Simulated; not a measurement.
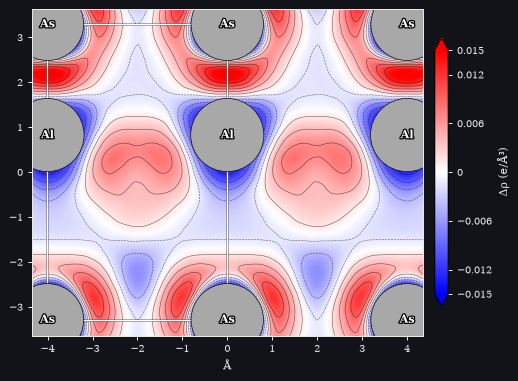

AlAs. Difference of the valence pseudo-densities of two functionals at the same geometry, on the (010) plane of the calculation cell: r2SCAN less LDA.

Both computed with an electronic-structure code (plane waves, PAW), on the same k-point mesh. Grey discs cover the atomic cores.

```xyz
4
Lattice="4.0024 0.0000 0.0000 -2.0012 3.4662 0.0000 0.0000 0.0000 6.5778" Properties=species:S:1:pos:R:3 pbc="T T T"
As    2.0012    1.1554    5.7577
As    0.0000    2.3108    2.4688
Al    2.0012    1.1554    3.2934
Al    0.0000    2.3108    0.0045
```

**What does the difference map show?**

Against LDA, r2SCAN gives more density around As (+0.005 e/Å³ on average at 1.0 Å from the nucleus), less density around Al (−0.005 e/Å³ on average at 1.0 Å from the nucleus) and a change of +0.015 e/Å³ at the midpoint of Al–As.

Wall time of the runs with 4 atoms in the input: LDA band structure, 16 s; r2SCAN band structure, 21 s. They ran on one thread of Intel Xeon at 2.3 GHz. Each time covers all that its run computed. The hosts were shared, and the program was a development build.
